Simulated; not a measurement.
Geometry relaxation of Al$_{18}$N$_{19}$ (part 3 of 4)

The same run, continued: Al$_{18}$N$_{19}$ (defect cell, 37 atoms in the cell); DFT PBE, scalar-relativistic, plane waves, PAW, spin-polarised; cutoff 420 eV, 2×2×2 k-mesh, Gaussian smearing of 0.01 eV, collinear spins. The structure derives from a Materials Project entry. It belongs to a series of runs on one base structure; here: N interstitial, charge +0, atoms relaxed at the host's cell.

**Output, continued**
```
  k-point 3 ↓: bands = ["-7.8942", "-7.2538", "-6.9036", "-6.7807", "-6.5869", "-6.1420", "-6.0548", "-5.9035", "-5.7774", "-5.7724", "-5.7323", "-5.6732", "-5.6473", "-5.5739", "-5.5262", "-5.4244", "-5.2485", "-5.2444", "-3.7611", "1.4848", "1.6937", "1.7735", "1.8233", "2.0565", "2.1931", "2.2318", "2.2842", "2.3812", "2.4749", "2.9091", "3.0346", "3.0793", "3.2436", "3.4805", "3.5700", "3.6824", "3.9108", "4.0925", "4.1933", "4.2684", "4.2711", "4.3888", "4.4670", "4.4817", "4.5950", "4.8078", "4.8958", "4.9855", "5.1587", "5.2116", "5.3094", "5.4791", "5.5733", "5.6031", "5.7198", "5.7692", "5.7789", "5.8561", "5.9077", "5.9254", "5.9590", "6.0839", "6.1242", "6.2177", "6.2323", "6.2938", "6.3985", "6.5100", "6.5127", "6.6527", "6.6714", "6.8650", "6.9401", "9.0110", "9.1196", "9.5413", "12.3736", "12.5551", "12.9638", "12.9738", "12.9995", "13.3363", "13.4148", "13.6777", "13.7442", "13.7938", "13.8470", "14.0425", "14.2237", "14.4554", "14.4725", "14.5528", "14.9206", "15.5858", "15.6921", "15.8286", "15.8889", "15.9404", "16.0676", "16.2277", "16.2828", "16.3140", "16.3741", "16.4278", "16.5964", "16.6877", "16.7257", "16.8335", "16.9075", "17.0806", "17.0856", "17.8800"]
--- Relaxed structure (5 steps of the walk, 5 accepted, 0 SCFs on fresh bases) ---
  F+E_penalty+E_count = -17012.95935525 eV   max|allowed force component| = 5.486e-3 eV/Å
  atoms:
    - { symbol: Al, position: [0.3937837726849269, 0.7176183914056462, 0.39330934755842906] }
    - { symbol: Al, position: [0.7171583332956204, 0.3942781426637669, 0.39333314711180223] }
    - { symbol: Al, position: [0.054530428152632815, 0.7192745594525078, 0.7183220256537877] }
    - { symbol: Al, position: [0.056500078530303144, 0.056986968614068864, 0.3912841619907479] }
    - { symbol: Al, position: [0.39379950245730116, 0.3942537719784801, 0.7167040380725371] }
    - { symbol: Al, position: [0.7188443849303614, 0.7192836801429361, 0.05399992012399779] }
    - { symbol: Al, position: [0.7188237751154305, 0.055015177131831905, 0.7183318013491429] }
    - { symbol: Al, position: [0.056511740822353676, 0.3922500161441674, 0.0560272929531878] }
    - { symbol: Al, position: [0.3917864062841091, 0.056975270730182534, 0.05598353696835093] }
    - { symbol: Al, position: [0.7772959104211008, 0.7777278686023794, 0.4455088013059664] }
    - { symbol: Al, position: [0.11040372125728123, 0.44404964325395346, 0.4430867327216865] }
    - { symbol: Al, position: [0.4459928931787889, 0.7777360571729164, 0.7767770076283512] }
    - { symbol: Al, position: [0.4435779634409133, 0.110850238981689, 0.44309584128010154] }
    - { symbol: Al, position: [0.7772933479061406, 0.44643386032543086, 0.776795164402051] }
    - { symbol: Al, position: [0.10956976660496517, 0.7795274424516585, 0.10905063348831937] }
    - { symbol: Al, position: [0.10955876534066614, 0.10997335381509876, 0.7786213507212221] }
    - { symbol: Al, position: [0.443577399220268, 0.44407703643633917, 0.10989124744475681] }
    - { symbol: Al, position: [0.779057674500631, 0.11003501593669832, 0.1090740599731237] }
    - { symbol: N, position: [0.517791194166398, 0.8495719147549483, 0.5172839985530862] }
    - { symbol: N, position: [0.8491343354217538, 0.5182506928494395, 0.5173110838653591] }
    - { symbol: N, position: [0.18695006613188436, 0.840518199942206, 0.8395944166229252] }
    - { symbol: N, position: [0.1829358476835174, 0.18339665708689315, 0.5172313339353279] }
    - { symbol: N, position: [0.5178157489562734, 0.5182696157266075, 0.8486316544875904] }
    - { symbol: N, position: [0.8400883568981482, 0.8405618795982603, 0.18644685872398103] }
    - { symbol: N, position: [0.8400864650258009, 0.1873750960468873, 0.839620457404834] }
    - { symbol: N, position: [0.18294629022325032, 0.5181969533287091, 0.18245683448946828] }
    - { symbol: N, position: [0.5176920988558061, 0.1834252749643306, 0.18246304634815294] }
    - { symbol: N, position: [0.5696651501532057, 0.5701248880864206, 0.23806468265722008] }
    - { symbol: N, position: [0.9010256732694302, 0.24927602520756278, 0.24832378038059172] }
    - { symbol: N, position: [0.2385659551673235, 0.5701000178695595, 0.5691660631955697] }
    - { symbol: N, position: [0.24881012112334094, 0.9015193447499528, 0.248302800706864] }
    - { symbol: N, position: [0.5696433614500006, 0.23902496992393002, 0.5691676646902819] }
    - { symbol: N, position: [0.9046247617768601, 0.5707231191208686, 0.9040962882157377] }
    - { symbol: N, position: [0.904610817934542, 0.9050875870167, 0.569749617680548] }
    - { symbol: N, position: [0.2487867391013016, 0.24923252131896517, 0.9005509292230738] }
    - { symbol: N, position: [0.5702685397559135, 0.905070011462039, 0.9040892474036311] }
    - { symbol: N, position: [0.05505181746145537, 0.055477788105966645, 0.05466012716819501] }
--- Löwdin populations: 37 sites ---
  site symbol       q [e]    m [muB]
     0     Al      1.9033     0.0196
     1     Al      1.9033     0.0196
     2     Al      1.9016     0.0034
     3     Al      1.8967    -0.0157
     4     Al      1.9033     0.0195
     5     Al      1.9017     0.0034
     6     Al      1.9017     0.0034
     7     Al      1.8967    -0.0157
     8     Al      1.8967    -0.0157
     9     Al      1.9086     0.0050
    10     Al      1.8995     0.0003
    11     Al      1.9086     0.0050
    12     Al      1.8996     0.0003
    13     Al      1.9086     0.0050
    14     Al      1.9090    -0.0187
    15     Al      1.9090    -0.0187
    16     Al      1.8996     0.0003
    17     Al      1.9090    -0.0187
    18      N      6.0289     0.0206
    19      N      6.0289     0.0205
    20      N      5.9838     0.1522
    21      N      6.0272     0.0041
    22      N      6.0289     0.0205
    23      N      5.9835     0.1526
    24      N      5.9838     0.1521
    25      N      6.0273     0.0041
    26      N      6.0272     0.0041
    27      N      6.0311     0.0207
    28      N      5.9422     0.2360
    29      N      6.0311     0.0206
    30      N      5.9421     0.2362
    31      N      6.0311     0.0206
    32      N      6.0286     0.0013
    33      N      6.0285     0.0013
    34      N      5.9424     0.2354
    35      N      6.0286     0.0013
    36      N      5.4228     1.6831
  spilling = 0.008024 (of n_electrons = 149.000000)
```

**Trajectory as extended XYZ (Å, eV, eV/Å), 5 frames, from step=1 to step=5**
```
37
Lattice="-4.6953 2.7108 5.0180 0.0000 -5.4217 5.0180 4.6953 2.7108 5.0180" Properties=species:S:1:pos:R:3:forces:R:3 step=1 energy=-17010.85108
Al    0.0000   -1.8072    7.5232   -0.1376   0.0216   0.2900
Al   -1.5651    0.9036    7.5232    0.8977  -0.4439   0.0615
Al    3.1302   -1.8072    7.5232   -0.2253  -0.3488  -0.1038
Al    1.5162    0.8329    2.4843    1.1577   1.4973   0.0115
Al    1.5651    0.9036    7.5232   -0.5854  -0.1682   0.4133
Al   -3.1302   -1.8072    7.5232    0.3000  -0.5580   0.1642
Al    0.0000    3.6145    7.5232    0.1435   0.0835  -0.1505
Al    0.0489   -1.7925    2.5811   -0.9186  -0.5102  -1.5609
Al   -1.5263    0.7800    2.4732   -1.1254   4.7169   1.5400
Al   -1.5651   -0.9036   10.0322   -0.2399  -0.3234   0.0504
Al    1.5651   -0.9036    5.0142    0.3195  -0.0457   0.4094
Al    1.5651   -0.9036   10.0322   -0.1997  -0.0571   0.2377
Al    0.0000    1.8072    5.0142   -0.5681   0.1131  -0.0506
Al    0.0000    1.8072   10.0322    0.0439  -0.0263  -0.1296
Al   -0.0880   -3.5339    4.8657    1.6521  -2.5850   1.9196
Al    3.1107    1.7653    5.0034    1.1159   1.1511   0.5557
Al   -1.5651   -0.9036    5.0142   -0.4377   0.5711   0.0971
Al   -3.2433    1.7582    5.0390    2.1332   1.0578  -1.2465
N     0.0000   -1.8072    9.4378    0.1256   0.0100  -0.0793
N    -1.5651    0.9036    9.4378   -0.1437   0.1490  -0.0077
N     3.1302   -1.8072    9.4378   -1.5451   0.0497  -1.0636
N     1.5651    0.9036    4.4197   -0.3046  -0.4998  -0.2306
N     1.5651    0.9036    9.4378    0.0210  -0.0992   0.1029
N    -3.1302   -1.8072    9.4378    0.4512   0.8266  -0.9823
N     0.0000    3.6145    9.4378   -1.3098  -2.0343  -1.1718
N     0.0000   -1.8072    4.4197    0.1085   1.3381   0.1114
N    -1.5651    0.9036    4.4197   -0.2036  -0.2040   0.0987
N    -1.5651   -0.9036    6.9287    0.1301  -0.0228  -0.1610
N    -3.1054    1.7681    6.9042    1.9250  -1.6872   2.5852
N     1.5651   -0.9036    6.9287   -0.0048   0.0824  -0.2530
N    -0.0186   -3.6387    6.9220   -0.1318   2.9499   1.0391
N     0.0000    1.8072    6.9287    0.0468  -0.1003  -0.0389
N     0.0000    1.8072   11.9468   -0.0727   0.5545   0.3481
N    -1.5651   -0.9036   11.9468   -0.4518  -0.3051   0.1842
N     3.0987    1.8584    7.0381   -0.7702  -4.8319  -1.1550
N     1.5651   -0.9036   11.9468    0.2727  -0.3360  -0.0776
N     0.1219    0.0610    0.9993   -1.4688   0.0147  -1.7573
37
Lattice="-4.6953 2.7108 5.0180 0.0000 -5.4217 5.0180 4.6953 2.7108 5.0180" Properties=species:S:1:pos:R:3:forces:R:3 step=2 energy=-17012.27208
Al   -0.0021   -1.7534    7.5624   -0.0549  -0.3322  -0.1527
Al   -1.5105    0.8686    7.5461    0.0267  -0.0104  -0.0719
Al    3.1180   -1.8187    7.4945    0.0095   0.0092   0.1136
Al    1.5260    0.8644    2.4790    0.6862   0.6592   0.3153
Al    1.5328    0.8838    7.5498   -0.0500   0.0255   0.0005
Al   -3.1217   -1.8241    7.4943    0.0164  -0.0704   0.1801
Al   -0.0011    3.6004    7.5034    0.0430  -0.0063   0.0553
Al    0.0193   -1.8013    2.5422   -0.4434  -0.3209  -0.7218
Al   -1.5623    0.8205    2.4896   -0.5810   2.6760   0.9736
Al   -1.5667   -0.9107   10.0387   -0.1797  -0.1238   0.0223
Al    1.5694   -0.9024    5.0122   -0.0108   0.0696  -0.0284
Al    1.5537   -0.9071   10.0389    0.1044  -0.0919   0.0947
Al   -0.0083    1.8000    5.0035   -0.0891  -0.0846  -0.0851
Al    0.0014    1.7899   10.0400   -0.0157   0.1528   0.0357
Al   -0.0569   -3.5667    4.9199    0.9685  -1.4279   1.0982
Al    3.1432    1.7959    4.9849    0.4517   0.6310   0.5566
Al   -1.5697   -0.8972    5.0057   -0.0073   0.1763   0.0004
Al   -3.2191    1.7846    5.0379    1.5067   0.4730  -0.7202
N    -0.0031   -1.8080    9.4599    0.0392   0.1523  -0.1190
N    -1.5637    0.8957    9.4534    0.1202  -0.0303  -0.0204
N     3.1099   -1.7801    9.3988   -0.9168  -0.1535  -0.4957
N     1.5797    0.9082    4.4162   -0.3094  -0.2838  -0.1884
N     1.5637    0.8937    9.4568   -0.1228  -0.0670  -0.0355
N    -3.1057   -1.7881    9.3910    0.1989   0.3128  -0.2811
N     0.0120    3.5763    9.4123   -0.8062  -1.0083  -0.6269
N     0.0020   -1.8146    4.4083   -0.0237   0.9363   0.1786
N    -1.5756    0.9040    4.4274   -0.2018  -0.0640  -0.0639
N    -1.5618   -0.9113    6.9126    0.1490   0.0530   0.0789
N    -3.0571    1.7416    6.9609    0.6738  -0.6989   1.1548
N     1.5610   -0.8995    6.9175   -0.0857   0.0044   0.0245
N    -0.0327   -3.5582    6.9914   -0.0114   1.2863   0.2962
N     0.0074    1.7975    6.9140   -0.0623  -0.1278   0.1334
N    -0.0036    1.8023   11.9517   -0.0389   0.2866  -0.0345
N    -1.5682   -0.9163   11.9452   -0.3740  -0.1655   0.0198
N     3.0522    1.8320    7.0229   -0.0277  -2.6681  -0.7476
N     1.5526   -0.9141   11.9370    0.2998  -0.2061   0.0059
N     0.1004    0.0712    0.9808   -0.8810   0.0383  -0.9444
37
Lattice="-4.6953 2.7108 5.0180 0.0000 -5.4217 5.0180 4.6953 2.7108 5.0180" Properties=species:S:1:pos:R:3:forces:R:3 step=3 energy=-17012.92436
Al   -0.0036   -1.7546    7.5529    0.0052  -0.0370  -0.0244
Al   -1.5220    0.8722    7.5509    0.0342  -0.0285  -0.0292
Al    3.1138   -1.8088    7.4891    0.0101  -0.0138   0.0039
Al    1.5556    0.8926    2.5202    0.1946   0.1616   0.1840
Al    1.5219    0.8773    7.5497   -0.0210  -0.0175  -0.0033
Al   -3.1209   -1.8118    7.4848   -0.0253   0.0053   0.0134
Al   -0.0059    3.5943    7.4935   -0.0029   0.0287  -0.0090
Al   -0.0027   -1.8219    2.5372   -0.0583  -0.0765  -0.0862
Al   -1.5780    0.8824    2.5260   -0.1172   0.5056   0.2321
Al   -1.5557   -0.9036   10.0408   -0.0371  -0.0135   0.0242
Al    1.5647   -0.9024    5.0065    0.0153  -0.0072   0.0212
Al    1.5505   -0.9026   10.0422    0.0275  -0.0195  -0.0040
Al   -0.0026    1.8004    5.0041    0.0173   0.0170   0.0093
Al   -0.0025    1.7878   10.0389    0.0094   0.0450   0.0327
Al   -0.0133   -3.6190    4.9942    0.1666   0.0087   0.0758
Al    3.1539    1.8152    5.0174   -0.0407   0.0309   0.0195
Al   -1.5666   -0.9044    5.0069   -0.0300  -0.0132   0.0163
Al   -3.1600    1.7987    5.0161    0.4163   0.0320  -0.1724
N    -0.0013   -1.8011    9.4572   -0.0046   0.0045  -0.0035
N    -1.5587    0.8932    9.4573   -0.0009   0.0041  -0.0069
N     3.0705   -1.7707    9.3738   -0.1927  -0.0085  -0.0875
N     1.5781    0.9083    4.4375   -0.0615  -0.0507  -0.1270
N     1.5548    0.8925    9.4578    0.0008   0.0142   0.0039
N    -3.0672   -1.7756    9.3659    0.0481   0.0618  -0.0140
N     0.0033    3.5410    9.3791   -0.1491  -0.2015  -0.0978
N    -0.0008   -1.8193    4.4363   -0.0092   0.1783  -0.0447
N    -1.5752    0.9029    4.4393   -0.0361  -0.0195  -0.0991
N    -1.5587   -0.9038    6.9134    0.0156   0.0202   0.0306
N    -3.0695    1.7537    7.0124   -0.0496  -0.0033   0.1159
N     1.5531   -0.9002    6.9142   -0.0073   0.0036   0.0253
N    -0.0153   -3.5417    7.0259    0.0301   0.0224  -0.0384
N    -0.0021    1.7909    6.9145   -0.0154  -0.0209   0.0346
N    -0.0046    1.8027   11.9431   -0.0093   0.0861  -0.0073
N    -1.5743   -0.9130   11.9432   -0.1053  -0.0668  -0.0191
N     3.0625    1.7811    7.0228    0.1283  -0.4103  -0.1816
N     1.5598   -0.9138   11.9415    0.0997  -0.0674   0.0043
N     0.0337    0.0395    0.7950   -0.2456  -0.1546   0.2076
37
Lattice="-4.6953 2.7108 5.0180 0.0000 -5.4217 5.0180 4.6953 2.7108 5.0180" Properties=species:S:1:pos:R:3:forces:R:3 step=4 energy=-17012.95831
Al   -0.0029   -1.7556    7.5496    0.0031  -0.0108   0.0000
Al   -1.5208    0.8713    7.5511   -0.0127  -0.0082   0.0104
Al    3.1164   -1.8062    7.4863   -0.0160   0.0084   0.0284
Al    1.5720    0.9053    2.5358   -0.0031  -0.0106  -0.0159
Al    1.5174    0.8728    7.5519   -0.0163  -0.0200  -0.0118
Al   -3.1254   -1.8064    7.4839    0.0313   0.0271   0.0478
Al   -0.0025    3.5955    7.4870   -0.0135   0.0135   0.0269
Al   -0.0050   -1.8232    2.5305    0.0208   0.0234   0.0453
Al   -1.5760    0.9069    2.5324   -0.0074  -0.0272  -0.0008
Al   -1.5572   -0.9024   10.0399   -0.0171   0.0013  -0.0328
Al    1.5629   -0.9045    5.0046   -0.0140  -0.0354   0.0076
Al    1.5522   -0.9036   10.0398    0.0203  -0.0045  -0.0392
Al   -0.0017    1.8009    5.0069    0.0181   0.0240  -0.0030
Al   -0.0031    1.7928   10.0379   -0.0074  -0.0180  -0.0075
Al   -0.0019   -3.6298    5.0094    0.0001  -0.0159  -0.0271
Al    3.1463    1.8132    5.0123   -0.0341   0.0058  -0.0254
Al   -1.5693   -0.9059    5.0051    0.0360  -0.0401   0.0104
Al   -3.1438    1.8104    5.0101   -0.0231   0.0256  -0.0104
N    -0.0025   -1.8015    9.4554   -0.0051  -0.0023   0.0359
N    -1.5588    0.8941    9.4573    0.0158  -0.0037   0.0114
N     3.0660   -1.7727    9.3690   -0.0091  -0.0107   0.0072
N     1.5727    0.9054    4.4362   -0.0138   0.0129  -0.0131
N     1.5523    0.8927    9.4585   -0.0022   0.0188  -0.0015
N    -3.0693   -1.7727    9.3673    0.0020  -0.0248   0.0025
N    -0.0012    3.5373    9.3694    0.0128   0.0076  -0.0028
N    -0.0029   -1.8162    4.4327   -0.0057   0.0004   0.0061
N    -1.5730    0.9030    4.4341   -0.0125   0.0215  -0.0121
N    -1.5588   -0.9028    6.9139   -0.0066   0.0094  -0.0172
N    -3.0659    1.7628    7.0220    0.0042   0.0115  -0.0306
N     1.5524   -0.9019    6.9134   -0.0038   0.0155   0.0015
N    -0.0019   -3.5393    7.0175   -0.0050   0.0012   0.0214
N    -0.0029    1.7896    6.9153    0.0084  -0.0008  -0.0163
N    -0.0053    1.8084   11.9386    0.0191  -0.0066  -0.0053
N    -1.5727   -0.9118   11.9403    0.0122  -0.0022  -0.0001
N     3.0597    1.7647    7.0178    0.0104   0.0234   0.0015
N     1.5656   -0.9115   11.9394    0.0152  -0.0068   0.0113
N     0.0035   -0.0003    0.8289   -0.0015  -0.0027  -0.0020
37
Lattice="-4.6953 2.7108 5.0180 0.0000 -5.4217 5.0180 4.6953 2.7108 5.0180" Properties=species:S:1:pos:R:3:forces:R:3 step=5 energy=-17012.95935
Al   -0.0022   -1.7570    7.5507   -0.0023   0.0005  -0.0018
Al   -1.5205    0.8727    7.5510    0.0000  -0.0010  -0.0055
Al    3.1167   -1.8046    7.4876    0.0014  -0.0035  -0.0029
Al    1.5719    0.9049    2.5330    0.0008   0.0022  -0.0032
Al    1.5161    0.8729    7.5509   -0.0013  -0.0011  -0.0046
Al   -3.1217   -1.8047    7.4876    0.0011  -0.0019  -0.0010
Al   -0.0023    3.5976    7.4878   -0.0012   0.0048  -0.0055
Al   -0.0023   -1.8216    2.5331   -0.0005  -0.0015  -0.0053
Al   -1.5767    0.9049    2.5328    0.0000   0.0033  -0.0006
Al   -1.5578   -0.9018   10.0388   -0.0007  -0.0041   0.0027
Al    1.5621   -0.9071    5.0057    0.0024   0.0025   0.0037
Al    1.5531   -0.9019   10.0386   -0.0010  -0.0017   0.0046
Al   -0.0023    1.8026    5.0056    0.0003   0.0007   0.0036
Al   -0.0023    1.7925   10.0387   -0.0005   0.0018   0.0038
Al   -0.0024   -3.6337    5.0087    0.0018  -0.0026   0.0016
Al    3.1415    1.8115    5.0088    0.0013  -0.0020   0.0014
Al   -1.5668   -0.9073    5.0057   -0.0010   0.0034   0.0053
Al   -3.1458    1.8110    5.0088   -0.0006   0.0015   0.0007
N    -0.0024   -1.8002    9.4572    0.0005   0.0001   0.0041
N    -1.5580    0.8944    9.4575   -0.0005   0.0005   0.0025
N     3.0644   -1.7742    9.3690   -0.0004  -0.0004   0.0017
N     1.5696    0.9037    4.4338   -0.0003  -0.0008   0.0032
N     1.5533    0.8943    9.4576    0.0015   0.0014  -0.0004
N    -3.0691   -1.7745    9.3692    0.0018   0.0025  -0.0017
N    -0.0022    3.5375    9.3691   -0.0010  -0.0038   0.0028
N    -0.0023   -1.8189    4.4339   -0.0005   0.0025  -0.0001
N    -1.5740    0.9035    4.4338   -0.0010  -0.0012   0.0006
N    -1.5570   -0.9014    6.9141   -0.0001  -0.0006  -0.0035
N    -3.0646    1.7642    7.0184   -0.0042  -0.0003  -0.0005
N     1.5523   -0.9013    6.9140    0.0001  -0.0003  -0.0025
N    -0.0024   -3.5402    7.0184   -0.0005  -0.0007  -0.0011
N    -0.0022    1.7912    6.9140    0.0000  -0.0004  -0.0019
N    -0.0025    1.8089   11.9402    0.0013   0.0020  -0.0012
N    -1.5723   -0.9103   11.9402    0.0016   0.0023  -0.0009
N     3.0602    1.7644    7.0181    0.0018  -0.0013   0.0010
N     1.5674   -0.9103   11.9401    0.0011   0.0002  -0.0007
N    -0.0018   -0.0034    0.8289   -0.0013  -0.0029   0.0013
```

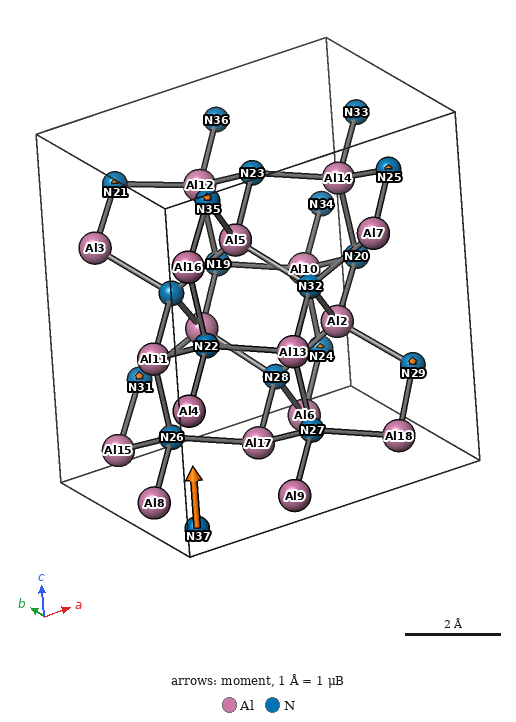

Figure 1. Magnetic moments of the sites as orange arrows (ball-and-stick view of the cell of the calculation, seen slightly off an axis; atoms are numbered from 1 in the order of the input); small moments hardly show. The run is collinear, so the axis drawn is arbitrary. Site moments: N37 (1.35 μB); N29, N31, N35 (0.18 μB); N21, N24, N25 (0.12 μB). They are counted near the atoms and needn't add up to the moment of the cell.

Cost: the PBE relaxation behind this (37 atoms in its input) took 91 s of wall time on 4 threads of AMD EPYC 7R43 (Zen 3), with a peak memory of 1.2 GiB. Command: `dft run input.yaml --threads 4 --pin off --max-ram 10240MiB --backend cpu --events-out ev --progress --plain --runs-dir out`. The machine was shared, so the time is rough. The program was a development build.
